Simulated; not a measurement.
# CoO: single-point calculation

System: CoO (2 atoms in the cell).
Method: DFT PBE+U, scalar-relativistic, plane waves, PAW, Ueff = 3.3 eV on Co d, spin-polarised.

The structure derives from an entry of the Crystallography Open Database. It belongs to a series of runs on one base structure; here: bands on a fine mesh, Fermi surface. Figures and captions count atoms from 1; the log counts them from 0 in places.

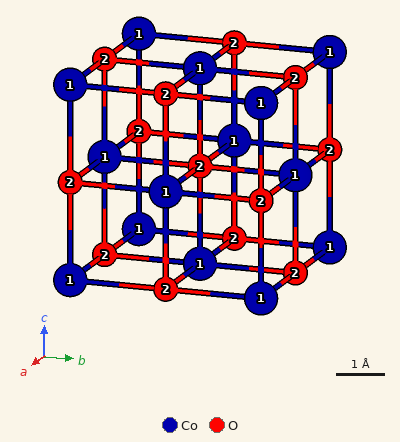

**Figure 1.** The structure as given in the input (ball-and-stick view of the cell 4 times as large as that of the calculation, set on its symmetry axes, seen slightly off an axis; atoms are numbered from 1 in the order of the input). An atom can appear more than once, as a periodic image. Near neighbours in the periodic cell (some may lie outside the picture): Co has 6 O at 2.13 Å; O has 6 Co at 2.13 Å.

### Input
```yaml
crystal:
  lattice:
    - [0.0, 2.1315016559, 2.1315016559]
    - [2.1315016559, 0.0, 2.1315016559]
    - [2.1315016559, 2.1315016559, 0.0]
  atoms:
    - { symbol: Co, position: [0.0, 0.0, 0.0], spin: 2.86 }
    - { symbol: O, position: [0.5, 0.5, 0.5] }
basis:
  ecutwfc: 420
  ecutrho_ratio: 4
kpoints:
  mp_grid: { grid: [10, 10, 10] }
hamiltonian:
  xc: pbe
  hubbard: { sites: [{ species: Co, l: d, u_eff: 3.3 }] }
scf:
  occupations: { method: gaussian, width: 0.05 }
  lower_state_search: "off"
output:
  forces: true
  stress: true
  eigenvalues: true
  populations: true
  hubbard: { sites: [{ species: Co, l: d }] }
  eigenstates:
    nscf_kmesh: { grid: [24, 24, 24] }
    de_dk: true
    e_range: [-2.5, 3.744496741175]
  write_density: true
  write_potential: true
  elf: true
  volumetric_format: npy
magnetization:
  spin_polarized: true
checkpoint:
  read: start.run
  write: ck
  compress: false
  write_wavefunctions: false
  write_every: 100000
```

Hardware: 4 threads of Arm Neoverse V1, 24 GiB of memory available, shared host.

Launch command:
```bash
dft run input.yaml --threads 4 --pin off --max-ram 9216MiB --backend cpu --events-out ev --progress --plain --runs-dir out
```

### Log
```
Warning: checkpoint.read: spin seed differs: saved 3457282e9df6…, current f58449e0076d…; the loaded state replaces the seed-built initial guess (but the starting_ns of a DFT+U solve that opens without the state's occupation matrices), so the run may converge into the producing seed's basin, or, where the symmetry group that follows from this deck's starting moments and starting_ns does not hold the saved magnetisation, lose that magnetisation at its first build. Where atoms have moved since the state was saved, this difference can also decide whether moments are moved with them. A self-consistent run of this deck without the state starts from its starting moments and, under a DFT+U term, its starting_ns
checkpoint.read: the saved state is not known to keep all of this run's symmetry; the run is made under 12 of its 48 symmetry operations, on 116 k-points of its mesh in the place of 47
Co: projections on atomic orbitals take those of the free atom [Ne] 3s2 3p6 3d7 4s2, of charge +0.00 (hamiltonian.pseudopotentials.projection_atoms); the dataset's partial waves leave at most 1.4e-6 of an orbital's norm unspanned inside its sphere
O: projections on atomic orbitals take those of the free atom [He] 2s2 2p4, of charge +0.00 (hamiltonian.pseudopotentials.projection_atoms); the dataset's partial waves leave at most 1.9e-8 of an orbital's norm unspanned inside its sphere
Engine: dft, aarch64-unknown-linux-gnu
Pseudopotentials: kind: paw
Pseudopotential: Co, paw, valence charge 17, recommended cutoff 420 eV (normal), Co.paw
Pseudopotential: O, paw, valence charge 6, recommended cutoff 420 eV (normal), O.paw
Functional definition: PBE
  parameter kappa = 0.804
  parameter beta = 0.06672455060314922
  exchange = pbe_x(kappa = kappa, mu = beta*pi^2/3)
  correlation = pbe_c(beta = beta)
Crystal: 2 atoms, lattice volume = 19.368 Å³
Basis set: ecut = 420 eV, 339 PW (Γ), exchange–correlation on 48×48×48 points (8 copies of the dense FFT grid, shifted against one another)
Bands: 17, of which v1, the nominal top of the filled ones, is band 12 counted from 1 (11 counted from 0)
Symmetry: 12 space group operations
k-points: 116 of 1000
Non-local potential: Co, projectors of the file, l = 0: 3, l = 1: 2, l = 2: 3, l = 3: 1
Non-local potential: O, projectors of the file, l = 0: 2, l = 1: 2, l = 2: 1
PAW form: soft (Blöchl's): semilocal exchange-correlation on the pseudo side does not see the compensation charge
PAW one-centre angular grid: Co, 590 points (default); XC on 64 Gauss nodes
PAW one-centre angular grid: O, 110 points (default); XC on 64 Gauss nodes
Initial density: read from a saved state, or passed on in memory by an earlier SCF of this step, an earlier step, the calling program or the single point that the run made first
Starting moments: Σ|m| = 2.86 μB on 1 of 2 sites; this step starts from the density that it was given
Initial wavefunctions: pseudopotential atomic-orbital guess
Functional: x = pbe(κ = 0.804, μ = 0.2195149727645171), c = pbe(β = 0.06672455060314922)
iter 1 solved again at ethr=9.52e-9 eV; its pass at ethr=3.10e-3 eV (dr2=2.19e-6 eV) is discarded
SCF iter   1: F=—  HF=-5691.397069 eV  |F-HF|=—  |Δ(HF+E_count)|=         —  Δρ=2.52e-5 (↑2.42e-5 ↓2.52e-5)  dr2=9.61e-8  dr2_m=4.39e-8  M=3.000 μB ∫|m|=3.008 μB  β_m=0.30  ethr=9.52e-9  ⟨swp⟩=3.1  Hψ=29215  notcnv=0
preconditioner: auto → none  [insulator: Δε(μ)=1.244 eV  Ē_g=14.762 eV  σ=0.050 eV  W_gap=1.00  n_scr=8 (ndim 8)  ℏωp=32.7 eV  f_vac=0.000  D(μ)=0.00/eV (n_scr^D=0)  ε∞_Penn≈5.9]
SCF iter   2: F=—  HF=-5691.397069 eV  |F-HF|=—  |Δ(HF+E_count)|=   1.47e-8  Δρ=1.61e-5 (↑1.61e-5 ↓1.50e-5)  dr2=2.51e-8  dr2_m=2.51e-8  M=3.000 μB ∫|m|=3.008 μB  β_m=0.47  ethr=4.18e-10  ⟨swp⟩=2.3  Hψ=5200  notcnv=0
SCF iter   3: F=—  HF=-5691.397069 eV  |F-HF|=—  |Δ(HF+E_count)|=   3.14e-8  Δρ=1.43e-5 (↑7.44e-6 ↓1.43e-5)  dr2=3.07e-8  dr2_m=1.01e-8  M=3.000 μB ∫|m|=3.008 μB  β_m=0.45  ethr=1.09e-10  ⟨swp⟩=2.0  Hψ=5323  notcnv=0
SCF iter   4: F=—  HF=-5691.397069 eV  |F-HF|=—  |Δ(HF+E_count)|=   2.76e-9  Δρ=3.70e-6 (↑3.70e-6 ↓2.11e-6)  dr2=6.67e-10  dr2_m=1.17e-9  M=3.000 μB ∫|m|=3.008 μB  β_m=0.49  ethr=1.09e-10  ⟨swp⟩=2.3  Hψ=5746  notcnv=0
SCF iter   5: F=—  HF=-5691.397069 eV  |F-HF|=—  |Δ(HF+E_count)|=  8.05e-10  Δρ=1.67e-6 (↑1.51e-6 ↓1.67e-6)  dr2=2.34e-10  dr2_m=2.94e-10  M=3.000 μB ∫|m|=3.008 μB  β_m=0.72  ethr=2.90e-12  ⟨swp⟩=2.2  Hψ=5791  notcnv=0
SCF iter   6: F=—  HF=-5691.397069 eV  |F-HF|=—  |Δ(HF+E_count)|=  3.02e-10  Δρ=3.93e-7 (↑7.67e-8 ↓3.93e-7)  dr2=6.24e-12  dr2_m=8.26e-12  M=3.000 μB ∫|m|=3.008 μB  β_m=0.86  ethr=1.00e-12  ⟨swp⟩=4.0  Hψ=17982  notcnv=0
SCF iter   7: F=-5691.397069 eV  HF=-5691.397069 eV  |F-HF|=9.09e-13  |Δ(HF+E_count)|=  3.55e-11  Δρ=1.31e-7 (↑7.69e-8 ↓1.31e-7)  dr2=7.55e-13  dr2_m=1.39e-12  M=3.000 μB ∫|m|=3.008 μB  ethr=1.00e-12  ⟨swp⟩=4.5  Hψ=13651  notcnv=0
SCF 1 converged in 7 iterations: F = -5691.397069 eV  dr2 = 7.55e-13
  greatest PAW one-centre occupation: 1.004 electrons in one spin orbital (limit 2), on the Co atom at site 0 (counted from 0), in its partial waves of l = 1
NSCF: frozen V_eff on 1313 k-points
SCF converged after 7 iterations
Magnetization: 3.0000 μB (13.0000 up, 10.0000 down)
Absolute magnetization: 3.0060 μB (∫|ρ↑−ρ↓|, with the PAW one-centre terms)
Spin contamination: 0.0032 ħ² per cell (⟨S²⟩ above its minimum at these occupations)
Per-site moments (μB) at R_I (Å): [(2.6003153353968753, 0.8792444330587501), (0.23152648544567658, 0.8792444330587501)]
Free energy (F): -5691.397069 eV
Harris-Foulkes:  -5691.397069 eV  (|F-HF|=9.09e-13)
Internal energy: -5691.397069 eV  (E = F + TS)
E sigma→0 (E₀):  -5691.397069 eV
Fermi energy:    14.084913 eV
--- Per-component energies (eV) ---
  E_band       = -317.731778
  E_kinetic    = 617.292490
  E_local      = -3435.714203  (includes V_loc(G=0)·N_el)
  E_nonlocal   = 514.785456
  E_hartree    = 1409.790806
  E_xc         = -228.821155
  E_vxc        = -294.032250  (∫ρ·V_xc dr)
  E_hubbard    = 0.513895  (on-site DFT+U / exact-exchange correction)
  E_vhub       = -10.988161  (the Hubbard potential's part of the band-sum identity)
  E_paw        = -1677.184074  (= ΣΔE_a)
  E_vpaw       = -528.659270  (= ΣTr[D̂ρ^β])
  E_aug_tail   = 0.002535  (compensation charges beyond the density's cutoff)
  E_ewald      = -2892.062819
  E_smearing   = -0.000000  (= −TS)
  E_closure    = 0.000000  (closes the sum)
  Σ components = -5691.397069   (vs F -5691.397069, Δ=0.00e0)
--- Forces (eV/Å), atoms counted from 1 ---
  atom   1  Co    -0.00000000     0.00000000    -0.00000000
  atom   2  O      0.00000000     0.00000000     0.00000000
  max |Σ_I F_I| component: 1.58e-29 eV/Å
--- Stress (GPa, compression-positive) ---
        8.168065      -0.673284      -0.673284
       -0.673284       8.168065      -0.673284
       -0.673284      -0.673284       8.168065
  P = ⅓ Tr σ = 8.1681 GPa (81.681 kbar)
--- Band table (eV; the first three rows and the last of 232) ---
  k-point 0 ↑: bands = ["-83.2999", "-47.0835", "-46.2948", "-46.2948", "-6.0659", "8.0390", "8.6886", "8.6886", "9.3214", "9.3214", "11.0269", "11.0919", "11.0919", "14.7986", "30.4852", "31.5303", "31.9036"]
  k-point 1 ↑: bands = ["-83.2997", "-47.0843", "-46.2981", "-46.2953", "-5.9589", "8.0155", "8.4328", "8.4411", "9.0718", "9.3271", "10.6846", "11.3691", "11.4478", "15.5354", "28.6667", "31.1893", "31.5015"]
  k-point 2 ↑: bands = ["-83.2989", "-47.0864", "-46.3065", "-46.2966", "-5.6650", "7.6558", "7.8799", "7.8845", "8.5768", "9.4709", "10.4517", "12.0448", "12.1444", "16.9172", "26.3212", "29.8865", "30.1400"]
  k-point 115 ↓: bands = ["-80.0204", "-43.5819", "-43.2642", "-43.2642", "-4.3775", "6.5887", "9.7100", "9.7100", "11.7200", "11.7200", "15.8289", "17.5616", "17.5616", "19.2209", "24.1079", "27.6445", "27.6445"]
Occupation matrices written to [file]
--- Löwdin populations: 2 sites ---
  site symbol       q [e]    m [muB]
     0     Co     15.8039     2.6984
     1      O      7.0691     0.2963
  spilling = 0.005521 (of n_electrons = 23.000000)
--- Occupation matrices: 1 shell (run DFT+U table (all-electron-ortho-atomic); ε = 1.25e-4) ---
  Co0 d_3D: site group Oh (m-3m)
  Co0 d_3D up     Tr n = 4.9889  λ = 0.996 0.996 0.998 0.998 0.999  [2× z2 0.50 (Eg 1.00) Eg(1.00) | 2× xz 0.33 (T2g 1.00) T2g(1.00) | xz 0.33 (T2g 1.00) T2g(1.00)]
  Co0 d_3D dn     Tr n = 2.2935  λ = 0.053 0.132 0.132 0.989 0.989  [xz 0.33 (T2g 1.00) T2g(1.00) | 2× z2 0.48 (Eg 0.96) Eg(0.96) | 2× xz 0.32 (T2g 0.96) T2g(0.96)]
  Tr n, λ and their labels are of the run-group-symmetrised matrices; stabiliser: 12 of 96 elements of G0×{1,Θ} (closed), max defect 2.8e-15 at τ = 2.7e-5
--- Fermi surface from the table of eigenstates not read: on its mesh, or on one of the eight of every second point, the electrons fill whole bands (an insulator's do; a metal wants a denser output.eigenstates.nscf_kmesh) ---
```

### File populations.tsv
```
# site	symbol	l	j	q_up	q_dn
# orbitals = lowdin
# n_electrons = 23.000000
# spilling = 0.005521
# projection_atom_Co: [Ne] 3s2 3p6 3d7 4s2
# projection_atom_O: [He] 2s2 2p4
0	Co	0_3S	-	0.996359	0.996531
0	Co	0_4S	-	0.265721	0.242093
0	Co	1_3P	-	2.999213	2.998797
0	Co	2_3D	-	4.989849	2.315305
1	O	0_2S	-	0.940459	0.902719
1	O	1_2P	-	2.742288	2.483682
```

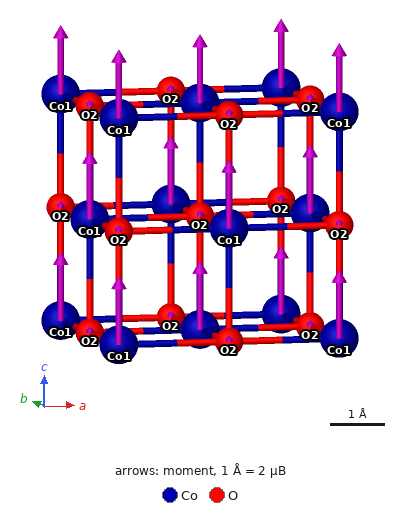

**Figure 2.** Magnetic moments of the sites as pink arrows (ball-and-stick view of the cell 4 times as large as that of the calculation, set on its symmetry axes, seen slightly off an axis; atoms are numbered from 1 in the order of the input); small moments hardly show. The run is collinear, so the axis drawn is arbitrary. Site moments: Co1 (2.60 μB); O2 (0.23 μB). They are counted near the atoms and needn't add up to the moment of the cell.

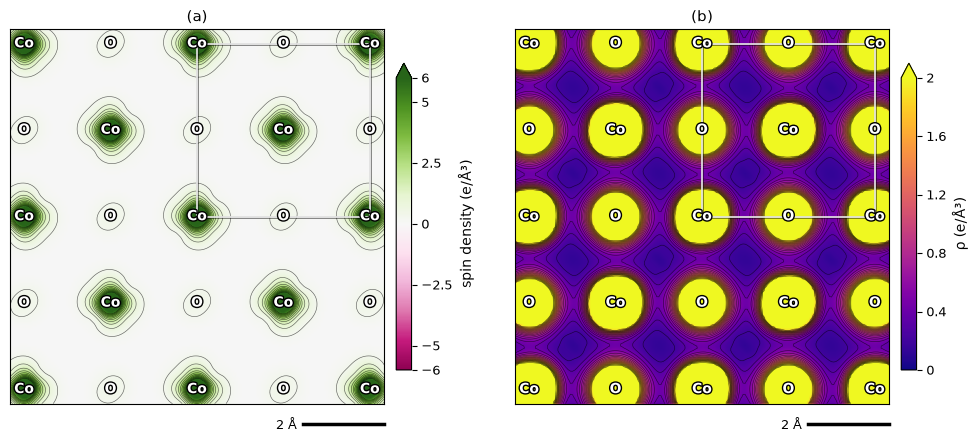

**Figure 3.** (a) spin density; (b) valence electron density on the (001) plane of the conventional cell. The section cuts through Co and O sites. Co–O (2.13 Å): ρ at the midpoint is about 0.42 e/Å³. Away from the nuclei the density in this plane falls to 0.13 e/Å³ at its lowest. The cell of the calculation (2 atoms) carries 3.0 μB net. The plotted fields are those of the smooth pseudo-waves, so they aren't physical inside the PAW spheres.

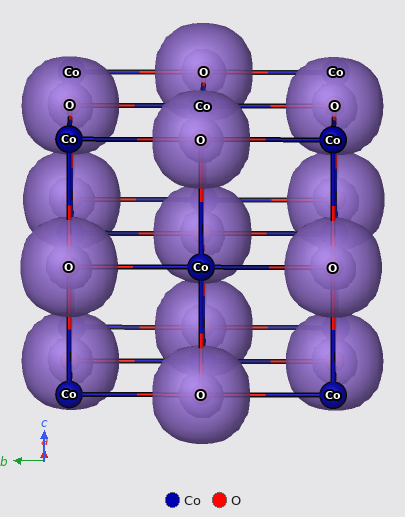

**Figure 4.** Isosurface of the ELF at 0.7 (purple), seen at an oblique angle. Core shells and regions of very low density are left out. Sticks mark near contacts. The outline is the cell set on symmetry axes. Profiles from the grid: Co–O (2.13 Å): the ELF is about 0.15 at the midpoint.

### Results in brief

- outcome: converged
- space group (tolerance 0.01 Å): Fm-3m (225)
- electrons treated: 23
- free energy: −5691.3971 eV
- Fermi energy: 14.085 eV
- gap on the k-point mesh: 1.24 eV
- net moment of the cell: 3.00 μB
- integrated absolute moment: 3.01 μB
- pressure: 8.17 GPa
- largest force (length of the vector): under 0.001 eV/Å
- wall time: 13 s (CPU time 48 s)
- peak memory: 0.77 GiB

### Remarks

The cell is under a pressure of 8.2 GPa at this level, so it is not at its volume of zero pressure.
